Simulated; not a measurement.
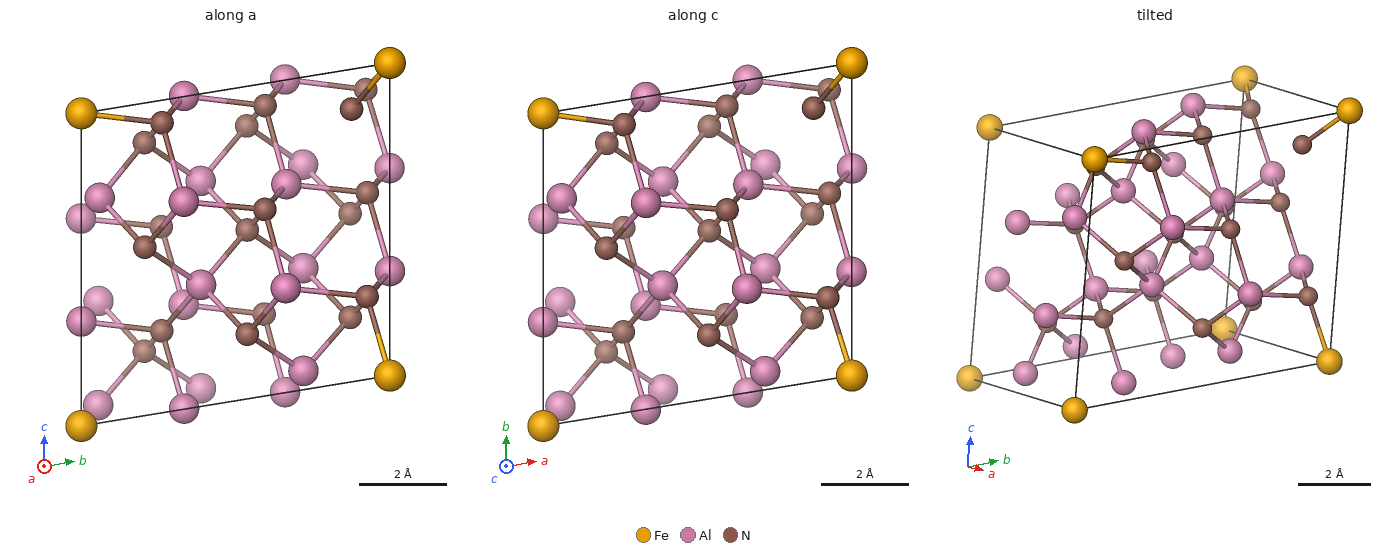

Drawn in the ball-and-stick manner and seen along the a axis, along the c axis and slightly off an axis. One simulation cell is framed, with atoms on its boundary repeated. Cell: a = 7.388 Å, b = 7.388 Å, c = 7.388 Å, α = 78.93°, β = 78.93°, γ = 78.93°.

What structure is drawn here?

- The structure is one of Al17FeN18.
- It has 36 atoms to the cell (17 Al, 1 Fe, 18 N).
- Fe bonds to four N in a tetrahedral arrangement at about 1.9 Å. Al bonds to four N in a tetrahedral arrangement at about 1.9 to 2.0 Å.
- The bonds build a three-dimensional framework.

Provenance: a structure listed in the Materials Project, repeated into a supercell with a point defect put in. The atoms were relaxed in a fixed cell with DFT PBE, scalar-relativistic, plane waves, PAW.

Timing: the PBE relaxation behind this (36 atoms in its input) took 45 s (wall time) on 4 threads of Arm Neoverse V2, with a peak memory of 1.2 GiB. The host was shared with other jobs. The program was a development build.
